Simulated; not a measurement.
## GdBi: 6 runs along one coordinate

System: GdBi (Fm-3m, 2 atoms in the cell).
Method: Kohn-Sham DFT of a periodic cell, PBEsol, built-in PAW, spin-polarised.

The 6 runs differ only in the geometry, by an even scaling of the cell at fixed fractional positions. The structure derives from a Materials Project entry.

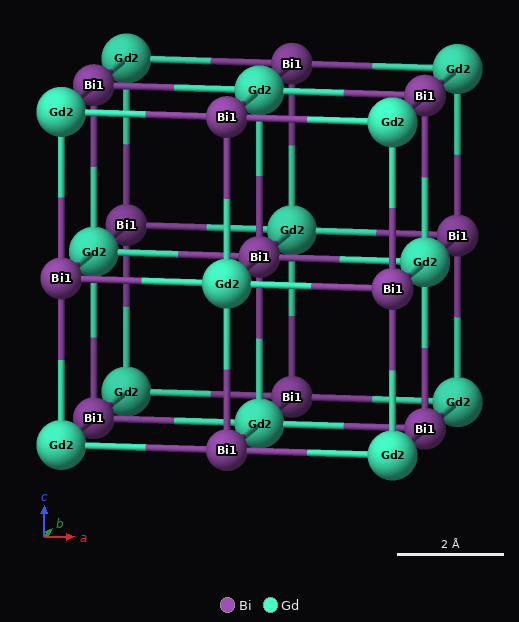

Figure 1. The structure of run 4 (ball-and-stick view of the cell 4 times as large as that of the calculation, set on its symmetry axes, seen slightly off an axis; atoms are numbered from 1 in the order of the input).

## Input of run 4
```yaml
crystal:
  lattice:
    - [0.0, 3.1941487437, 3.1941487437]
    - [3.1941487437, 0.0, 3.1941487437]
    - [3.1941487437, 3.1941487437, 0.0]
  atoms:
    - { symbol: Bi, position: [0.5, 0.5, 0.5] }
    - { symbol: Gd, position: [0.0, 0.0, 0.0], spin: 7.0 }
hamiltonian:
  xc: pbesol
  pseudopotentials: { kind: paw }
magnetization:
  spin_polarized: true
kpoints:
  mp_grid: { grid: [7, 7, 7] }
scf:
  occupations: { method: fermi_dirac, width: 0.05 }
output:
  forces: true
  stress: true
  eigenvalues: true
```

Command:
```bash
dft run input.yaml --threads 2 --pin off --max-ram 5632MiB --backend cpu --events-out ev --progress --plain --runs-dir out
```

Run 2 differs from it as follows:
```diff
-    - [0.0, 3.1941487437, 3.1941487437]
-    - [3.1941487437, 0.0, 3.1941487437]
-    - [3.1941487437, 3.1941487437, 0.0]
+    - [0.0, 3.1509792796, 3.1509792796]
+    - [3.1509792796, 0.0, 3.1509792796]
+    - [3.1509792796, 3.1509792796, 0.0]
```

## Results, with one run withheld

| run | volume per atom (Å³) | free energy per atom, from the lowest run given (meV) | pressure (GPa) |
| --- | --- | --- | --- |
| 1 | 30.633 | 0.00 | 1.07 |
| 2 | 31.285 | ? | ? |
| 3 | 31.937 | 0.91 | −1.21 |
| 4 | 32.589 | 7.81 | −2.17 |
| 5 | 33.240 | 18.41 | −3.02 |
| 6 | 33.892 | 32.28 | −3.79 |

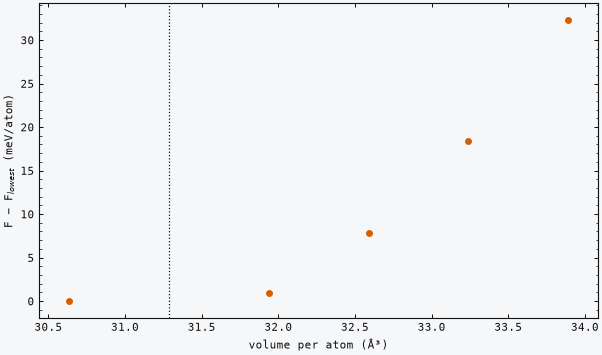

Figure 2. Free energy per atom of the runs given; the dotted line marks run 2.

Fit the runs given and predict run 2.

A cubic polynomial in V^(−2/3) (the Birch–Murnaghan form), fitted to the 5 runs given, misses them by at most 0.01 meV per atom. With x = V^(−2/3) − 0.09834 Å⁻², it reads F = 5.7391 − 5992.9 x + 1.1667e+06 x² + 3.2688e+06 x³ (meV per atom). At run 2 it gives −1.87 meV per atom, and the run itself gives −1.85. The slope of the fit gives a pressure −dF/dV of −0.13 GPa there, and the run prints −0.13 GPa. The fit has its minimum at 31.209 Å³ per atom, where V d²F/dV² gives 55.3 GPa: the bulk modulus at this level, since symmetry fixes the shape and the positions.

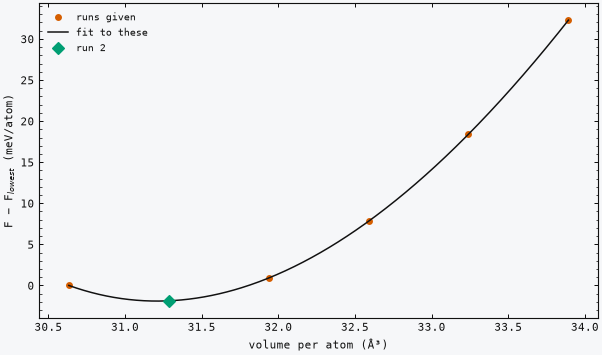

Figure 3. The fit and the withheld run.

## Output, shortened to warnings, some set-up lines, iterations and results (run 2)
```
Basis set: ecut = 420 eV, 1243 PW (Γ), exchange–correlation on 60×60×60 points (8 copies of the dense FFT grid, shifted against one another)
Symmetry: 48 space group operations
k-points: 20 of 343
Initial density: superposition of atomic densities (chi_scale 0.1, normalization cell, long waves kept (reshape's long-wave potential 0.00 eV rms))
[...]
SCF iter   1: F=—  HF=-21472.366574 eV  |F-HF|=—  |Δ(HF+E_count)|=         —  Δρ=2.76e-2 (↑2.76e-2 ↓1.90e-2)  dr2=1.98e0  dr2_m=5.84e-2  M=6.812 μB ∫|m|=6.897 μB  β_m=0.30  …
SCF iter   2: F=—  HF=-21471.955107 eV  |F-HF|=—  |Δ(HF+E_count)|=   4.11e-1  Δρ=1.66e-2 (↑1.66e-2 ↓1.44e-2)  dr2=7.26e-1  dr2_m=3.78e-2  M=6.856 μB ∫|m|=6.924 μB  β_m=0.45  …
SCF iter   3: F=—  HF=-21471.780710 eV  |F-HF|=—  |Δ(HF+E_count)|=   1.74e-1  Δρ=8.44e-3 (↑6.99e-3 ↓8.44e-3)  dr2=8.31e-2  dr2_m=1.83e-2  M=6.890 μB ∫|m|=6.956 μB  β_m=0.56  …
SCF iter   4: F=—  HF=-21471.825064 eV  |F-HF|=—  |Δ(HF+E_count)|=   4.44e-2  Δρ=7.28e-3 (↑1.50e-3 ↓7.28e-3)  dr2=2.90e-2  dr2_m=8.31e-3  M=6.945 μB ∫|m|=7.012 μB  β_m=0.78  …
SCF iter   5: F=—  HF=-21471.896712 eV  |F-HF|=—  |Δ(HF+E_count)|=   7.16e-2  Δρ=3.04e-3 (↑8.88e-4 ↓3.04e-3)  dr2=9.64e-3  dr2_m=1.50e-3  M=6.981 μB ∫|m|=7.075 μB  β_m=0.89  …
SCF iter   6: F=—  HF=-21471.898001 eV  |F-HF|=—  |Δ(HF+E_count)|=   1.29e-3  Δρ=3.66e-4 (↑3.36e-4 ↓3.66e-4)  dr2=2.87e-4  dr2_m=5.10e-6  M=6.981 μB ∫|m|=7.091 μB  β_m=0.94  …
SCF iter   7: F=—  HF=-21471.898361 eV  |F-HF|=—  |Δ(HF+E_count)|=   3.60e-4  Δρ=2.19e-4 (↑8.20e-5 ↓2.19e-4)  dr2=6.09e-5  dr2_m=7.53e-6  M=6.980 μB ∫|m|=7.085 μB  β_m=0.97  …
SCF iter   8: F=—  HF=-21471.898360 eV  |F-HF|=—  |Δ(HF+E_count)|=   1.13e-6  Δρ=2.90e-5 (↑2.26e-5 ↓2.90e-5)  dr2=1.86e-6  dr2_m=1.01e-7  M=6.980 μB ∫|m|=7.086 μB  β_m=0.99  …
SCF iter   9: F=—  HF=-21471.898361 eV  |F-HF|=—  |Δ(HF+E_count)|=   3.66e-7  Δρ=1.18e-5 (↑6.21e-6 ↓1.18e-5)  dr2=1.98e-7  dr2_m=1.91e-8  M=6.980 μB ∫|m|=7.085 μB  β_m=0.99  …
SCF iter  10: F=—  HF=-21471.898361 eV  |F-HF|=—  |Δ(HF+E_count)|=   1.71e-7  Δρ=1.76e-6 (↑1.16e-6 ↓1.76e-6)  dr2=5.93e-9  dr2_m=2.37e-10  M=6.980 μB ∫|m|=7.085 μB  β_m=1.00  …
SCF iter  11: F=-21471.898361 eV  HF=-21471.898361 eV  |F-HF|=1.24e-10  |Δ(HF+E_count)|=   1.28e-9  Δρ=5.11e-7 (↑5.11e-7 ↓3.99e-7)  dr2=3.29e-10  dr2_m=4.45e-11  M=6.980 μB …
SCF 1 converged in 11 iterations: F = -21471.898361 eV  dr2 = 3.29e-10
the search or the solves at the SCF's close seem to have found levels that the self-consistency loop had missed (the run counts 1). By its estimate they hold under 1e-12 electrons; where the run keeps them, the occupations were computed again with them
SCF converged after 11 iterations
Magnetization: 6.9803 μB (19.9901 up, 13.0099 down)
Absolute magnetization: 7.0867 μB (∫|ρ↑−ρ↓|, with the PAW one-centre terms)
Spin contamination: 0.0318 ħ² per cell (⟨S²⟩ above its minimum at these occupations)
Per-site moments (μB) at R_I (Å): [(-0.0451919134687648, 1.299778952835), (6.944879806766989, 1.299778952835)]
Free energy (F): -21471.898361 eV
Harris-Foulkes:  -21471.898361 eV  (|F-HF|=1.24e-10)
Internal energy: -21471.895239 eV  (E = F + TS)
E sigma→0 (E₀):  -21471.896800 eV
Entropy (-TS):   -0.003122 eV (-1.561 meV/atom)
Fermi energy:    11.787412 eV
--- Per-component energies (eV) ---
  E_band       = -109.290330
  E_kinetic    = 707.073254
  E_local      = -3612.674560  (includes V_loc(G=0)·N_el)
  E_nonlocal   = 854.011527
  E_hartree    = 1366.699478
  E_xc         = -381.173987
  E_vxc        = -395.914235  (∫ρ·V_xc dr)
  E_paw        = -16858.577474  (= ΣΔE_a)
  E_vpaw       = -395.184566  (= ΣTr[D̂ρ^β])
  E_aug_tail   = -0.000465  (compensation charges beyond the density's cutoff)
  E_ewald      = -3548.003936
  E_core_change = 0.750923  (= ΣΔE_core)
  E_smearing   = -0.003122  (= −TS)
  E_closure    = 0.000000  (closes the sum)
  Σ components = -21471.898361   (vs F -21471.898361, Δ=0.00e0)
--- Forces (eV/Å), atoms counted from 1 ---
  atom   1  Bi     0.00000000    -0.00000000    -0.00000000
  atom   2  Gd    -0.00000000    -0.00000000    -0.00000000
  max |Σ_I F_I| component: 2.00e-28 eV/Å
--- Stress (GPa, compression-positive) ---
       -0.132969       0.000000       0.000000
        0.000000      -0.132969       0.000000
        0.000000       0.000000      -0.132969
  P = ⅓ Tr σ = -0.1330 GPa (-1.330 kbar)
```

Notes: Spin–orbit coupling is left out, which matters for Bi.

Time and hardware: 6 timed runs behind this (PBEsol single point; inputs of 2 atoms) needed 3.7 to 4.1 s of wall time each (median 3.9 s), on 2 threads of Arm Neoverse V1. The hosts were shared, and the program was a development build.
